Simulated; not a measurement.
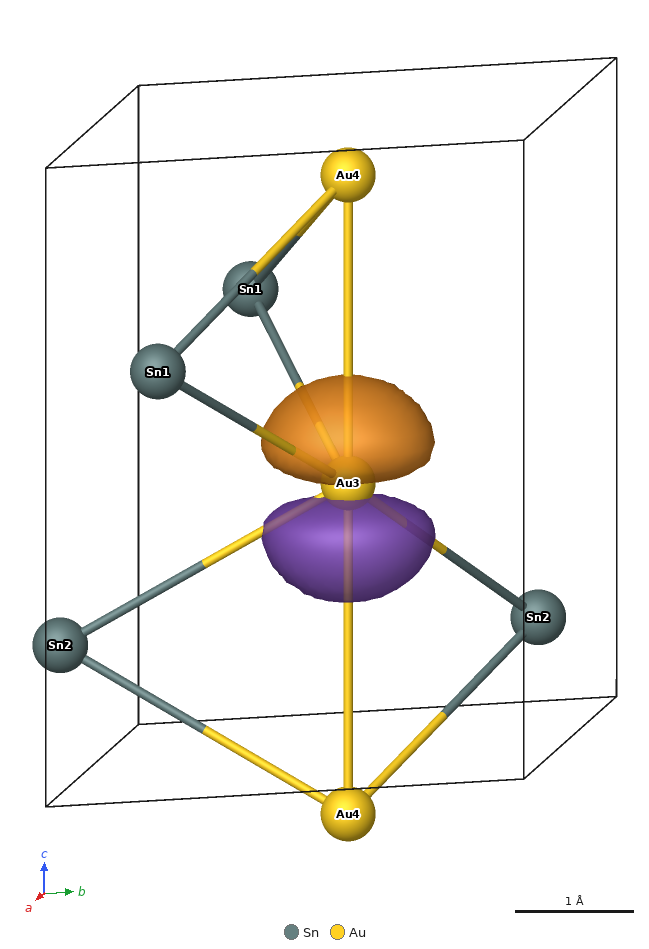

SnAu: one atom of the 4-atom cell (and its periodic copies) was moved a little. Density after less density before, orange at +0.5 and purple at −0.5 e/Å³, seen slightly off an axis; cell a = 4.31 Å, b = 4.31 Å, c = 5.51 Å, α = 90.00°, β = 90.00°, γ = 120.00°. The lobes lie largely inside the PAW sphere, where the density is a smoothed one.

Space group P6_3/mmc; the calculation finds a residual pressure of about 7 GPa at this fixed cell.

Computed with DFT PBE, scalar-relativistic, plane waves, PAW.

Question: Find the displaced atom and its direction.

Answer: Au3 moved towards the orange lobe, upwards in the picture. In the run the shift was 0.10 Å along [0 0 1] in the axes of the cell drawn.

Question: How much does the computed force on the atom change?

Answer: The force on it changes by 1.25 eV/Å along the move, against it: a stiffness of about 12 eV/Å² for this sublattice shift.

Run times: 80 s (moved atom) and 50 s (base cell), on 1 thread of Arm Neoverse N1 (shared host).
